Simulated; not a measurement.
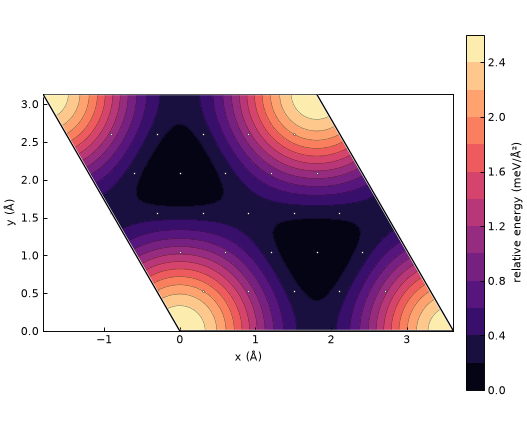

A bilayer of two HfS₂ sheets (1T type), the upper one turned by 180 degrees about the normal (6 atoms in the cell). The upper layer of a bilayer is slid over the lower one; relaxed at each slide: nothing; the origin of the map has S4 above S3; the distance between the facing planes is held at 3.44 Å. Places are given modulo a cell vector. The map is drawn in real space over the plane of the slide. The scan uses a 6 × 6 grid; 7 points were computed and 29 follow by symmetry. Energies: meV/Å², counted from the lowest grid point. At a held distance the lowest stacking need not be the one that binds best once the distance relaxes. Method: DFT PBE+D3(BJ), scalar-relativistic, plane waves, PAW. Settings: cutoff 420 eV, k-mesh 9×9×1, gaussian smearing 0.05 eV, no spin polarisation.

The picture shows filled contours, dots at the grid points, the outline of one cell of the plane. Between grid points the surface is interpolated.

The lowest grid point is at (2/6, 4/6) of the cell vectors; the map holds 2 wells of about this depth. The highest grid point, (0/6, 0/6) of the cell vectors, lies 2.59 meV/Å² above the lowest. On the interpolated surface the easiest way out of the lowest well to a well of about the same depth near (4/6, 2/6) of the cell vectors passes a barrier of about 0.28 meV/Å². Facing atoms of the upper layer at the lowest point: S above S of a deeper plane, the Hf behind them above S; at the highest: S above S, the Hf behind them above Hf.

The upper layer is now not turned; all else is set up alike.

Q: How does the landscape change?

A: The lowest place stays at (2/6, 4/6) of the cell vectors. The span from the lowest to the highest grid point grows from 2.59 to 2.93 meV/Å². In the new map: facing atoms of the upper layer at the lowest point: S above S of a deeper plane, the Hf behind them above Hf; at the highest: S above S, the Hf behind them above S.

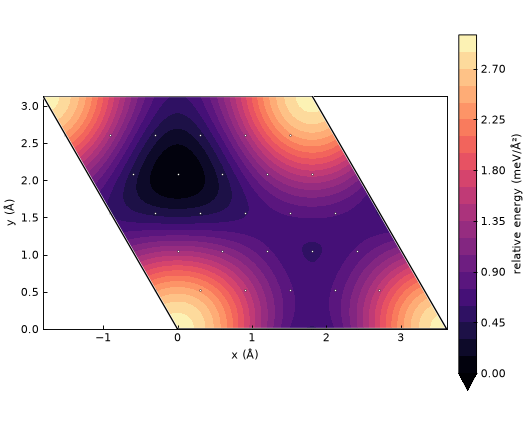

The map after the change, on a colour scale of its own. The picture shows filled contours, dots at the grid points, the outline of one cell of the plane. Between grid points the surface is interpolated.

PAW datasets: the set soft_1.

Run times: of two timed runs behind this (inputs of 6 atoms), the shorter needed 5.4 min of wall time and the longer 6.8 min, on one thread of Arm Neoverse V1. Launch command: `dft run input.yaml --threads 1 --pin off --max-ram 3072MiB --backend cpu --events-out ev --progress --plain --runs-dir out`. The hosts were shared, and the program was a development build.
